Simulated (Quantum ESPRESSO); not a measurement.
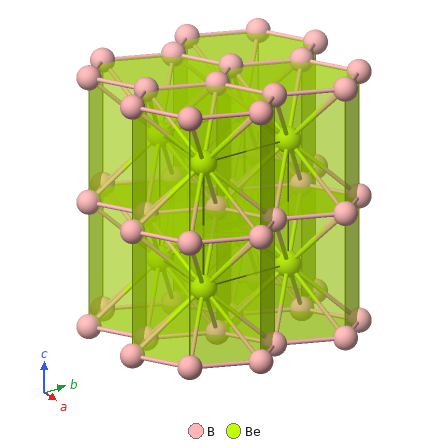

System: BeB₂, space group P6/mmm (No. 191). The picture shows the conventional cell.

Structure:
```
B Be
1.0
     2.92969    0.00000    0.00000
    -1.46485    2.53719    0.00000
     0.00000    0.00000    2.87733
B Be
2 1
Direct
  0.66667 0.33333 0.50000
  0.33333 0.66667 0.50000
  0.00000 0.00000 0.00000
```

Calculation (Quantum ESPRESSO 7.5): plane-wave DFT, no spin polarisation; energies at scaled volumes of the given cell, shape and fractions fixed, counted from the fit's minimum, third-order Birch-Murnaghan fit. Level: PBE.

- k mesh: 10×10×9
- occupations: Fermi–Dirac
- smearing width: 0.05 eV
- potentials: SSSP 1.3 efficiency PBE
- wave cutoff: 748.3 eV
- density cutoff: 5987 eV

What does the calculation give for the energy and pressure against volume? The volume takes the values 6.7015, 6.8441, 6.9867, 7.1292, 7.2718, 7.4144, 7.5570 Å³/atom.

A third-order Birch–Murnaghan fit gives V0 = 7.11 Å³/atom, B0 = 202 GPa and B′ = 3.4. The energy is 16.48 meV/atom at volume 6.7015 Å³/atom and 15.90 meV/atom at 7.5570 Å³/atom; the lowest computed point is at volume 7.1292 Å³/atom (0.02 meV/atom), in a single well. The pressure falls from 13.21 GPa at volume 6.7015 Å³/atom to −11.14 GPa at 7.5570 Å³/atom, and changes sign near 7.11 Å³/atom.

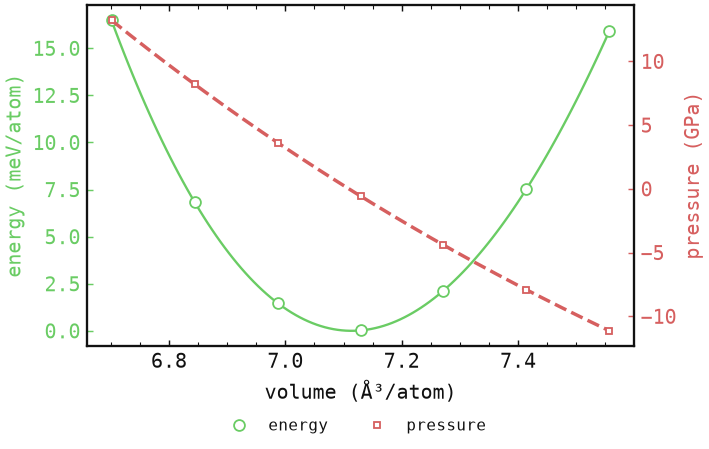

Note: the atomic fractions, and in a volume scan the shape, are frozen while scaling, which makes layered, chain and framework solids too stiff.

Cost: the PBE equation of state behind this (3 atoms in its input) took 77 s of wall time on one thread of Arm Neoverse V1. Launch command: `OMP_NUM_THREADS=1 pw.x -in pw.in > pw.out`. The host was shared with other jobs, which can slow a run.
